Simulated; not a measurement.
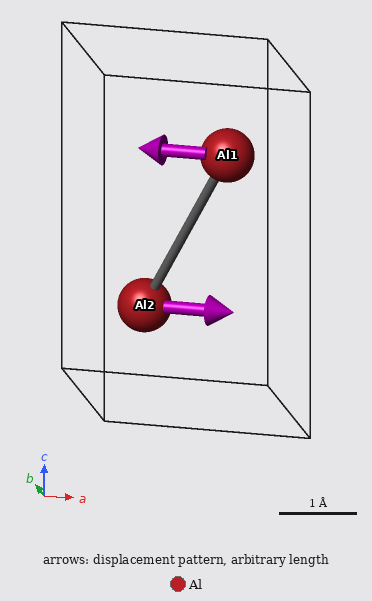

The lowest optical mode of crystalline Al at 0.98 times its rest volume, space group P6₃/mmc (No. 194), at the zone centre. The purple arrows are the displacements of the atoms (eigenvector over the root of the mass), of arbitrary overall length and sign. Style: ball-and-stick. Shown: the cell of the calculation, slightly off an axis.

Method: DFT PBEsol, scalar-relativistic, plane waves, PAW.

Input
```yaml
crystal:
  lattice:
    - [2.8216946789, 0.0, 0.0]
    - [-1.4108473394, 2.4436592736, 0.0]
    - [0.0, 0.0, 4.6423690913]
  atoms:
    - { symbol: Al, position: [0.6666666667, 0.3333333333, 0.75] }
    - { symbol: Al, position: [0.3333333333, 0.6666666667, 0.25] }
basis:
  ecutwfc: 420
kpoints:
  mp_grid: { grid: [18, 18, 10] }
hamiltonian:
  xc: pbesol
scf:
  occupations: { method: fermi_dirac, width: 0.15 }
output:
  eigenvalues: true
phonons:
  method: dfpt
  eigenvectors: true
```

Launched with:
```bash
dft run input.yaml --threads 1 --pin off --max-ram 3072MiB --backend cpu --events-out ev --progress --plain --runs-dir out
```

The frequencies depend somewhat on the k-mesh and the smearing.

**Is the structure stable against all modes at this point?**

Yes: this softest mode has a real frequency, and so have all others here. That speaks for this wave vector alone: the rest of the zone isn't judged here. This is the E₂g mode (doubly degenerate; one member of the set is drawn) at 151 cm⁻¹, the lowest optical level, Raman-active by symmetry. All motion is along a; atoms of one kind move against one another, with no net shift of their sublattice.

The PBEsol phonon run behind this took 12 s of wall time on one thread of Intel Xeon 6975P-C (Granite Rapids), with a peak memory of 0.69 GiB. The host was shared with other jobs. The program was a development build.
